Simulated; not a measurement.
## Single-point calculation of GaAs (part 2 of 2)

GaAs (slab, 8 atoms in the cell); DFT PBE, scalar-relativistic, plane waves, PAW, PAW set soft_1, no spin polarisation; cutoff 420 eV, 9×9×1 k-mesh, Gaussian smearing of 0.05 eV. The structure derives from a Materials Project entry.

Geometry of the input (Å; fractional positions):
```
4.0495  0.0000  0.0000
-2.0248  3.5070  0.0000
0.0000  0.0000  26.3769
As 0.3333  0.6667  0.1516
Ga 0.6667  0.3333  0.1835
As 0.6667  0.3333  0.2781
Ga 0.3333  0.6667  0.3100
As 0.3333  0.6667  0.4064
Ga 0.6667  0.3333  0.4367
As 0.6667  0.3333  0.5356
Ga 0.3333  0.6667  0.5640
```

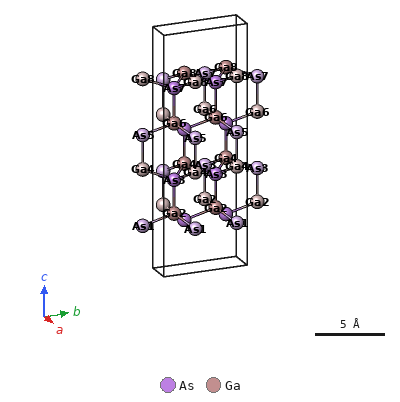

**Figure 1.** The structure as given in the input (ball-and-stick view of the 1 × 2 repeat of the cell, with the vacuum cut short, seen slightly off an axis; neighbours outside the cell are drawn fainter; atoms are numbered from 1 in the order of the input). An atom can appear more than once, as a periodic image.

Output, continued:
```
SCF iter   1: F=—  HF=-34558.765538 eV  |F-HF|=—  |Δ(HF+E_count)|=         —  Δρ=2.75e-2  dr2=1.55e1  ethr=3.10e-3  p=0.000 e·Å  D=1.46e-6 V/Å  ΔV_dip=-0.00 eV  dr2_dipole=1.11e1  V_vac-E_F(+/−)=5.86/5.86 eV  ⟨swp⟩=6.8  Hψ=3218  notcnv=0  defer=1
efield: sawtooth ramp at fractional position 0.8378 (placed from the atoms, in the widest stretch of the axis that holds none; the zero of the levels goes with the place), width 0.0400; the density the first Hamiltonian is built on has a dipole p = 0.000 e·Å; the dipole correction subtracts the counter field D = 1.46e-6 V/Å, which shifts the + side's vacuum level by -0.00 eV against the − side's; the planar-averaged density in the ramp window peaks in size at 1.5e-6 e/Å³
preconditioner: auto → Resta (q_TF=auto, 2.231 Å⁻¹)  ε∞=2.4  [insulator: Δε(μ)=0.811 eV  Ē_g=13.802 eV  σ=0.050 eV  W_gap=1.00  n_scr=84 (ndim 8)  ℏωp=16.3 eV  f_vac=0.466  D(μ)=0.00/eV (n_scr^D=0)  ε∞_Penn≈2.4  vacuum switching on, ρ_ref=1.4e-2 e/Å³]
SCF iter   2: F=—  HF=-34635.372218 eV  |F-HF|=—  |Δ(HF+E_count)|=    7.66e1  Δρ=9.39e-2  dr2=2.88e3  ethr=3.10e-3  p=1.516 e·Å  D=7.32e-1 V/Å  ΔV_dip=-19.31 eV  dr2_dipole=2.82e3  V_vac-E_F(+/−)=-3.04/16.27 eV  ⟨swp⟩=16.4  Hψ=4437  notcnv=0  defer=69  recentre
preconditioner: auto → LDOS  [insulator: Δε(μ)=0.109 eV  Ē_g=13.710 eV  σ=0.050 eV  W_gap=0.55  n_scr=84 (ndim 8)  ℏωp=16.3 eV  f_vac=0.468  D(μ)=6.61/eV (n_scr^D=14)  ε∞_Penn≈2.4  β→1.0]
SCF iter   3: F=—  HF=-34558.585277 eV  |F-HF|=—  |Δ(HF+E_count)|=    7.68e1  Δρ=2.57e-2  dr2=1.46e1  ethr=3.10e-3  p=0.011 e·Å  D=5.34e-3 V/Å  ΔV_dip=-0.14 eV  dr2_dipole=1.05e1  V_vac-E_F(+/−)=5.75/5.89 eV  ⟨swp⟩=6.4  Hψ=2718  notcnv=0  defer=77
SCF iter   4: F=—  HF=-34557.966645 eV  |F-HF|=—  |Δ(HF+E_count)|=   6.19e-1  Δρ=2.34e-2  dr2=9.26e0  ethr=3.10e-3  p=0.084 e·Å  D=4.08e-2 V/Å  ΔV_dip=-1.08 eV  dr2_dipole=6.38e0  V_vac-E_F(+/−)=5.24/6.31 eV  ⟨swp⟩=3.5  Hψ=1013  notcnv=0  defer=82
SCF iter   5: F=—  HF=-34559.977252 eV  |F-HF|=—  |Δ(HF+E_count)|=    2.01e0  Δρ=2.80e-2  dr2=1.12e2  ethr=3.10e-3  p=0.289 e·Å  D=1.39e-1 V/Å  ΔV_dip=-3.68 eV  dr2_dipole=8.89e1  V_vac-E_F(+/−)=3.36/7.05 eV  ⟨swp⟩=5.3  Hψ=1142  notcnv=0  defer=75  recentre
SCF iter   6: F=—  HF=-34557.680784 eV  |F-HF|=—  |Δ(HF+E_count)|=    2.30e0  Δρ=1.83e-2  dr2=2.36e0  ethr=3.10e-3  p=0.147 e·Å  D=7.10e-2 V/Å  ΔV_dip=-1.87 eV  dr2_dipole=5.95e-1  V_vac-E_F(+/−)=4.80/6.68 eV  ⟨swp⟩=4.2  Hψ=1171  notcnv=0  defer=70
SCF iter   7: F=—  HF=-34558.958511 eV  |F-HF|=—  |Δ(HF+E_count)|=    1.28e0  Δρ=2.29e-2  dr2=7.44e1  ethr=2.11e-3  p=0.302 e·Å  D=1.46e-1 V/Å  ΔV_dip=-3.85 eV  dr2_dipole=6.16e1  V_vac-E_F(+/−)=2.90/6.75 eV  ⟨swp⟩=5.7  Hψ=1173  notcnv=0  defer=52  recentre
SCF iter   8: F=—  HF=-34557.616705 eV  |F-HF|=—  |Δ(HF+E_count)|=    1.34e0  Δρ=1.42e-2  dr2=4.30e0  ethr=2.11e-3  p=0.144 e·Å  D=6.96e-2 V/Å  ΔV_dip=-1.84 eV  dr2_dipole=2.99e0  V_vac-E_F(+/−)=4.46/6.29 eV  ⟨swp⟩=5.2  Hψ=1313  notcnv=0  defer=73
SCF iter   9: F=—  HF=-34558.892891 eV  |F-HF|=—  |Δ(HF+E_count)|=    1.28e0  Δρ=2.18e-2  dr2=7.02e1  ethr=2.11e-3  p=0.292 e·Å  D=1.41e-1 V/Å  ΔV_dip=-3.73 eV  dr2_dipole=5.85e1  V_vac-E_F(+/−)=2.84/6.56 eV  ⟨swp⟩=4.3  Hψ=1203  notcnv=0  defer=54  recentre
SCF iter  10: F=—  HF=-34558.410073 eV  |F-HF|=—  |Δ(HF+E_count)|=   4.83e-1  Δρ=2.00e-2  dr2=5.54e1  ethr=2.11e-3  p=0.284 e·Å  D=1.37e-1 V/Å  ΔV_dip=-3.62 eV  dr2_dipole=4.70e1  V_vac-E_F(+/−)=2.86/6.48 eV  ⟨swp⟩=2.4  Hψ=1028  notcnv=0  defer=47
SCF iter  11: F=—  HF=-34557.588350 eV  |F-HF|=—  |Δ(HF+E_count)|=   8.22e-1  Δρ=7.36e-3  dr2=5.78e0  ethr=2.11e-3  p=0.163 e·Å  D=7.87e-2 V/Å  ΔV_dip=-2.07 eV  dr2_dipole=4.59e0  V_vac-E_F(+/−)=3.56/5.62 eV  ⟨swp⟩=5.7  Hψ=1659  notcnv=0  defer=69
SCF iter  12: F=—  HF=-34557.483000 eV  |F-HF|=—  |Δ(HF+E_count)|=   1.05e-1  Δρ=5.38e-3  dr2=2.23e0  ethr=2.11e-3  p=0.172 e·Å  D=8.29e-2 V/Å  ΔV_dip=-2.19 eV  dr2_dipole=1.76e0  V_vac-E_F(+/−)=3.53/5.71 eV  ⟨swp⟩=1.6  Hψ=938  notcnv=0  defer=74
SCF iter  13: F=—  HF=-34557.452955 eV  |F-HF|=—  |Δ(HF+E_count)|=   3.00e-2  Δρ=6.01e-3  dr2=3.23e0  ethr=1.99e-3  p=0.178 e·Å  D=8.59e-2 V/Å  ΔV_dip=-2.27 eV  dr2_dipole=2.40e0  V_vac-E_F(+/−)=3.71/5.98 eV  ⟨swp⟩=3.6  Hψ=851  notcnv=0  defer=72
SCF iter  14: F=—  HF=-34557.418399 eV  |F-HF|=—  |Δ(HF+E_count)|=   3.46e-2  Δρ=2.95e-3  dr2=5.84e-1  ethr=1.99e-3  p=0.172 e·Å  D=8.33e-2 V/Å  ΔV_dip=-2.20 eV  dr2_dipole=3.89e-1  V_vac-E_F(+/−)=3.74/5.93 eV  ⟨swp⟩=2.9  Hψ=1077  notcnv=0  defer=60
SCF iter  15: F=—  HF=-34557.407013 eV  |F-HF|=—  |Δ(HF+E_count)|=   1.14e-2  Δρ=1.66e-3  dr2=2.62e-1  ethr=5.21e-4  p=0.176 e·Å  D=8.49e-2 V/Å  ΔV_dip=-2.24 eV  dr2_dipole=1.92e-1  V_vac-E_F(+/−)=3.66/5.90 eV  ⟨swp⟩=2.2  Hψ=805  notcnv=0  defer=62
SCF iter  16: F=—  HF=-34557.402682 eV  |F-HF|=—  |Δ(HF+E_count)|=   4.33e-3  Δρ=3.41e-4  dr2=1.07e-2  ethr=2.34e-4  p=0.177 e·Å  D=8.53e-2 V/Å  ΔV_dip=-2.25 eV  dr2_dipole=7.07e-3  V_vac-E_F(+/−)=3.61/5.86 eV  ⟨swp⟩=2.6  Hψ=798  notcnv=0  defer=61
SCF iter  17: F=—  HF=-34557.402589 eV  |F-HF|=—  |Δ(HF+E_count)|=   9.24e-5  Δρ=3.95e-4  dr2=1.17e-2  ethr=9.55e-6  p=0.177 e·Å  D=8.54e-2 V/Å  ΔV_dip=-2.25 eV  dr2_dipole=1.03e-2  V_vac-E_F(+/−)=3.59/5.84 eV  ⟨swp⟩=1.4  Hψ=791  notcnv=0  defer=62
SCF iter  18: F=—  HF=-34557.402403 eV  |F-HF|=—  |Δ(HF+E_count)|=   1.86e-4  Δρ=7.19e-5  dr2=3.93e-5  ethr=9.55e-6  p=0.179 e·Å  D=8.64e-2 V/Å  ΔV_dip=-2.28 eV  dr2_dipole=7.97e-7  V_vac-E_F(+/−)=3.57/5.85 eV  ⟨swp⟩=1.1  Hψ=750  notcnv=0  defer=62
SCF iter  19: F=—  HF=-34557.402414 eV  |F-HF|=—  |Δ(HF+E_count)|=   1.09e-5  Δρ=4.75e-5  dr2=8.75e-5  ethr=3.51e-8  p=0.180 e·Å  D=8.67e-2 V/Å  ΔV_dip=-2.29 eV  dr2_dipole=7.53e-5  V_vac-E_F(+/−)=3.56/5.84 eV  ⟨swp⟩=2.0  Hψ=1233  notcnv=0  defer=62
SCF iter  20: F=—  HF=-34557.402412 eV  |F-HF|=—  |Δ(HF+E_count)|=   2.12e-6  Δρ=1.98e-5  dr2=6.03e-6  ethr=3.51e-8  p=0.180 e·Å  D=8.70e-2 V/Å  ΔV_dip=-2.29 eV  dr2_dipole=1.03e-7  V_vac-E_F(+/−)=3.55/5.85 eV  ⟨swp⟩=2.0  Hψ=1138  notcnv=0  defer=62
SCF iter  21: F=—  HF=-34557.402411 eV  |F-HF|=—  |Δ(HF+E_count)|=   2.21e-7  Δρ=1.34e-5  dr2=1.80e-5  ethr=5.38e-9  p=0.180 e·Å  D=8.71e-2 V/Å  ΔV_dip=-2.30 eV  dr2_dipole=1.43e-5  V_vac-E_F(+/−)=3.55/5.85 eV  ⟨swp⟩=2.0  Hψ=1053  notcnv=0  defer=62  recentre
SCF iter  22: F=—  HF=-34557.402411 eV  |F-HF|=—  |Δ(HF+E_count)|=   2.15e-8  Δρ=3.44e-6  dr2=2.26e-7  ethr=5.38e-9  p=0.180 e·Å  D=8.71e-2 V/Å  ΔV_dip=-2.30 eV  dr2_dipole=2.23e-8  V_vac-E_F(+/−)=3.55/5.85 eV  ⟨swp⟩=1.0  Hψ=756  notcnv=0  defer=62
SCF iter  23: F=-34557.402411 eV  HF=-34557.402412 eV  |F-HF|=2.25e-8  |Δ(HF+E_count)|=   5.24e-8  Δρ=1.51e-6  dr2=3.25e-8  ethr=8.93e-11  p=0.180 e·Å  D=8.71e-2 V/Å  ΔV_dip=-2.30 eV  dr2_dipole=8.41e-9  V_vac-E_F(+/−)=3.55/5.85 eV  ⟨swp⟩=16.4  Hψ=4450  notcnv=0
SCF 1 converged in 23 iterations: F = -34557.402411 eV  dr2 = 3.25e-8
  greatest PAW one-centre occupation: 0.999 electrons in one spin orbital (limit 2), on the As atom at site 0 (counted from 0), in its partial waves of l = 2
SCF converged after 23 iterations
Free energy (F): -34557.402411 eV
Harris-Foulkes:  -34557.402412 eV  (|F-HF|=2.25e-8)
Internal energy: -34557.397025 eV  (E = F + TS)
E sigma→0 (E₀):  -34557.399718 eV
Entropy (-TS):   -0.005387 eV (-0.673 meV/atom)
Fermi energy:    1.435542 eV
Dipole field:    D = 0.087158 V/Å  (p = 0.180430 e·Å, saw-weighted, corrected)
Work function:   Φ+ = 3.5484 eV   Φ− = 5.8474 eV
Levels:          The Fermi level and band energies are counted from a zero that moves with the ramp; work functions are not
--- Per-component energies (eV) ---
  E_band       = -2004.963582
  E_kinetic    = 831.720416
  E_local      = -103197.407526  (includes V_loc(G=0)·N_el)
  E_nonlocal   = -1949.399654
  E_hartree    = 52444.846807
  E_xc         = -532.024017
  E_vxc        = -514.624476  (∫ρ·V_xc dr)
  E_paw        = -16013.083764  (= ΣΔE_a)
  E_vpaw       = -2065.157349  (= ΣTr[D̂ρ^β])
  E_aug_tail   = -0.000805  (compensation charges beyond the density's cutoff)
  E_efield     = 0.007863  (sawtooth field / dipole correction)
  E_vefield    = 0.189536  (∫n·V_field dr)
  E_ewald      = 33857.943654
  E_smearing   = -0.005387  (= −TS)
  E_closure    = 0.000000  (closes the sum)
  Σ components = -34557.402411   (vs F -34557.402411, Δ=0.00e0)
--- Forces (eV/Å), atoms counted from 1 ---
  atom   1  As     0.00000000    -0.00000000    -0.10501677
  atom   2  Ga     0.00000000     0.00000000    -0.28547254
  atom   3  As     0.00000000     0.00000000     0.53623480
  atom   4  Ga     0.00000000     0.00000000    -0.15134763
  atom   5  As     0.00000000     0.00000000     0.02416376
  atom   6  Ga     0.00000000     0.00000000    -0.00056337
  atom   7  As     0.00000000     0.00000000     0.00726207
  atom   8  Ga     0.00000000     0.00000000    -0.02525514
  max |Σ_I F_I| component: 5.17e-6 eV/Å
--- Band table (eV; the first three rows and the last of 12) ---
  k-point 0: bands = ["-34.5074", "-34.4961", "-34.4961", "-34.4810", "-34.4810", "-34.1085", "-34.1085", "-34.1018", "-34.0966", "-34.0966", "-33.6152", "-33.6152", "-33.6142", "-33.6063", "-33.6063", "-32.9748", "-32.9748", "-32.9413", "-32.9413", "-32.9325", "-14.0502", "-13.9870", "-13.9870", "-13.9290", "-13.9290", "-13.8153", "-13.7507", "-13.7507", "-13.7015", "-13.7015", "-13.3069", "-13.2416", "-13.2416", "-13.1933", "-13.1933", "-12.7172", "-12.6390", "-12.6390", "-12.5891", "-12.5891", "-11.2784", "-10.6914", "-10.0981", "-9.1190", "-4.6378", "-3.2916", "-1.6304", "-0.0861", "-0.0861", "0.3103", "0.4366", "0.4366", "1.0012", "1.0012", "1.6144", "1.8724", "1.8724", "1.9517", "2.5967", "3.1414", "3.2668", "4.7918", "4.7918", "4.9688", "5.4017", "5.4017", "5.6992", "6.0001"]
  k-point 1: bands = ["-34.5073", "-34.4961", "-34.4961", "-34.4810", "-34.4809", "-34.1085", "-34.1084", "-34.1017", "-34.0966", "-34.0966", "-33.6152", "-33.6151", "-33.6141", "-33.6063", "-33.6063", "-32.9748", "-32.9747", "-32.9413", "-32.9413", "-32.9324", "-14.0498", "-13.9904", "-13.9863", "-13.9303", "-13.9263", "-13.8138", "-13.7551", "-13.7490", "-13.7026", "-13.6999", "-13.3053", "-13.2466", "-13.2398", "-13.1944", "-13.1920", "-12.7145", "-12.6441", "-12.6373", "-12.5902", "-12.5877", "-11.1623", "-10.5804", "-9.9906", "-9.0115", "-4.6079", "-3.3292", "-1.8928", "-1.0296", "-0.6649", "-0.3093", "-0.2161", "0.2263", "0.6621", "0.7967", "1.3213", "1.6683", "1.9997", "2.5784", "3.2860", "3.6915", "4.0716", "4.6007", "5.0805", "5.1517", "5.2510", "5.6516", "5.7926", "6.0295"]
  k-point 2: bands = ["-34.5071", "-34.4963", "-34.4961", "-34.4811", "-34.4806", "-34.1086", "-34.1081", "-34.1015", "-34.0967", "-34.0965", "-33.6153", "-33.6148", "-33.6139", "-33.6064", "-33.6062", "-32.9748", "-32.9743", "-32.9414", "-32.9413", "-32.9322", "-14.0520", "-13.9956", "-13.9849", "-13.9334", "-13.9189", "-13.8134", "-13.7628", "-13.7456", "-13.7054", "-13.6951", "-13.3041", "-13.2559", "-13.2360", "-13.1971", "-13.1880", "-12.7092", "-12.6554", "-12.6338", "-12.5930", "-12.5834", "-10.8312", "-10.2669", "-9.6892", "-8.7091", "-4.6504", "-3.7087", "-2.8901", "-2.0467", "-1.8572", "-1.0765", "-0.7692", "-0.2158", "-0.1016", "0.3633", "1.2347", "1.4082", "1.7146", "2.8805", "3.5049", "3.7991", "4.3947", "5.1084", "5.2386", "5.7091", "5.8774", "6.0449", "6.4942", "6.6633"]
  k-point 11: bands = ["-34.5067", "-34.4964", "-34.4962", "-34.4805", "-34.4804", "-34.1081", "-34.1079", "-34.1011", "-34.0967", "-34.0967", "-33.6149", "-33.6147", "-33.6135", "-33.6063", "-33.6063", "-32.9743", "-32.9741", "-32.9415", "-32.9414", "-32.9318", "-14.0648", "-13.9920", "-13.9878", "-13.9351", "-13.9080", "-13.8229", "-13.7640", "-13.7453", "-13.7044", "-13.6892", "-13.3119", "-13.2602", "-13.2352", "-13.1956", "-13.1837", "-12.7016", "-12.6712", "-12.6334", "-12.5917", "-12.5786", "-9.5576", "-9.2178", "-8.7213", "-7.7215", "-5.6070", "-5.3453", "-4.7903", "-4.1642", "-3.1145", "-2.5077", "-1.9027", "-1.3629", "-1.0662", "-1.0106", "-0.3438", "1.2723", "1.6841", "3.6728", "4.0777", "4.6197", "5.3360", "5.4644", "6.5621", "6.7128", "6.9333", "7.4291", "7.7377", "7.7555"]
```

Results in brief:

```json
{"quantity": "outcome", "value": "converged"}
{"quantity": "electrons treated", "value": "112"}
{"quantity": "free energy", "value": "−34557.4024 eV"}
{"quantity": "work function, top face", "value": "3.55 eV"}
{"quantity": "work function, bottom face", "value": "5.85 eV"}
{"quantity": "Fermi energy", "value": "1.436 eV"}
{"quantity": "gap on the k-point mesh", "value": "none (metallic)"}
{"quantity": "work function (upper face)", "value": "3.55 eV"}
{"quantity": "largest force (length of the vector)", "value": "0.536 eV/Å"}
{"quantity": "hardware", "value": "4 threads of AMD EPYC 7571, 16 GiB of memory available, shared host"}
{"quantity": "wall time", "value": "39 s (CPU time 2.4 min)"}
{"quantity": "peak memory", "value": "0.95 GiB"}
```
